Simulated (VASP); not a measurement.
# Run report: FeAgO$_{2}$, density-of-states run

System: FeAgO$_{2}$ (P6₃/mmc, 8 atoms in the cell).
Method: Kohn-Sham DFT of a periodic cell, SCAN with rVV10, VASP PAW PBE potentials, recommended (VASP 6.6.1).

The structure derives from an entry of the Crystallography Open Database. The run did not end well.

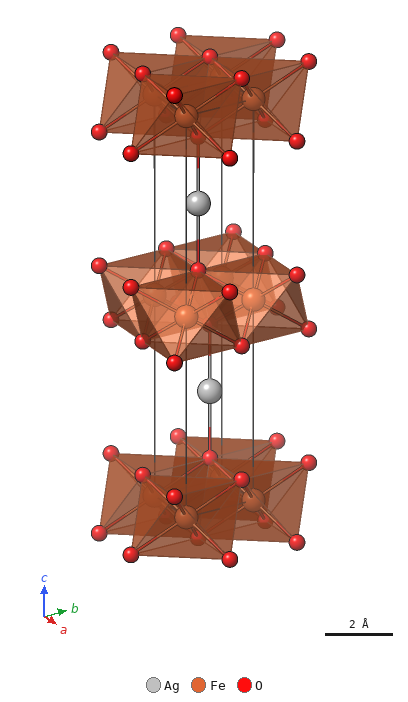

**Figure 1.** The structure (polyhedral view of the cell of the calculation, seen slightly off an axis; polyhedra are completed across the faces of the cell).

## INCAR
```
ENCUT = 800.000000
SIGMA = 0.020000
BPARAM = 15.700000
CPARAM = 0.009300
EDIFF = 1.00e-06
ALGO = Normal
METAGGA = SCAN
PREC = Accurate
ISIF = 2
ISMEAR = -1
ISPIN = 2
LMAXMIX = 4
LORBIT = 10
NELM = 120
LASPH = .TRUE.
LCHARG = .FALSE.
LUSE_VDW = .TRUE.
LWAVE = .FALSE.
LMIXTAU = .TRUE.
LREAL = .FALSE.
MAGMOM = 2*0.0000 2*3.0000 4*0.0000
```

## KPOINTS
```
KPOINTS created by Atomic Simulation Environment
0
Gamma
10 10 3
0 0 0
```

## POSCAR
```
Ag Fe O 
 1.0000000000000000
     3.0390000000000001    0.0000000000000000    0.0000000000000000
    -1.5194999999999994    2.6318512021009095    0.0000000000000000
     0.0000000000000000    0.0000000000000000   12.3949999999999996
 Ag  Fe  O  
   2   2   4
Cartesian
  1.5195000001519507  0.8772837339459081  9.2962500000000006
 -0.0000000001519496  1.7545674681550016  3.0987499999999999
  0.0000000000000000  0.0000000000000000  6.1974999999999998
  0.0000000000000000  0.0000000000000000  0.0000000000000000
  1.5195000001519507  0.8772837339459081 11.3624964999999989
 -0.0000000001519496  1.7545674681550016  5.1649965000000009
 -0.0000000001519496  1.7545674681550010  1.0325035000000005
  1.5195000001519507  0.8772837339459081  7.2300035000000005
```

Machine: 1 thread of Intel Xeon @ 2.50GHz (Skylake/Cascade Lake), 128 GiB of memory available, shared host.

Launch command:
```bash
python run.py
```

## OSZICAR
```
N       E                     dE             d eps       ncg     rms          rms(c)
DAV:   1     0.707512646110E+03    0.70751E+03   -0.39627E+04  4480   0.241E+03
DAV:   2    -0.466392108884E+02   -0.75415E+03   -0.69750E+03  4704   0.526E+02
DAV:   3    -0.158560213000E+03   -0.11192E+03   -0.10703E+03  6024   0.210E+02
DAV:   4    -0.164325281237E+03   -0.57651E+01   -0.57149E+01  5192   0.495E+01
DAV:   5    -0.164517125358E+03   -0.19184E+00   -0.19171E+00  5904   0.845E+00    0.392E+01
DAV:   6    -0.174526991433E+03   -0.10010E+02   -0.29972E+02  5904   0.146E+02    0.893E+01
DAV:   7    -0.139129617224E+03    0.35397E+02   -0.37307E+01  6160   0.116E+02    0.235E+01
DAV:   8    -0.134909979643E+03    0.42196E+01   -0.12961E+01  6216   0.381E+01    0.181E+01
DAV:   9    -0.132361867307E+03    0.25481E+01   -0.30341E+00  5240   0.135E+01    0.105E+01
```

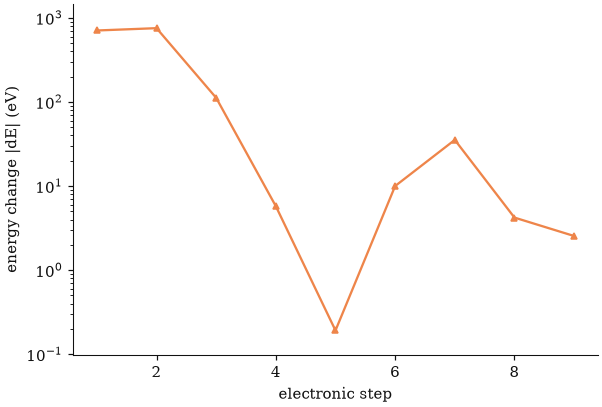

**Figure 2.** Convergence of the self-consistent field: energy change |dE| against the electronic step. It takes 9 electronic steps. The density is held fixed in the first few steps, and dE rises again when its update begins.

## What the run reported

```tsv
quantity	value
outcome	stopped at the time limit
space group (tolerance 0.01 Å)	P6₃/mmc (194)
wall time	15 min
```

## Diagnosis

Settings chosen away from the usual ones: ENCUT set to 800. The run was cut off by its time limit, so the output is incomplete.
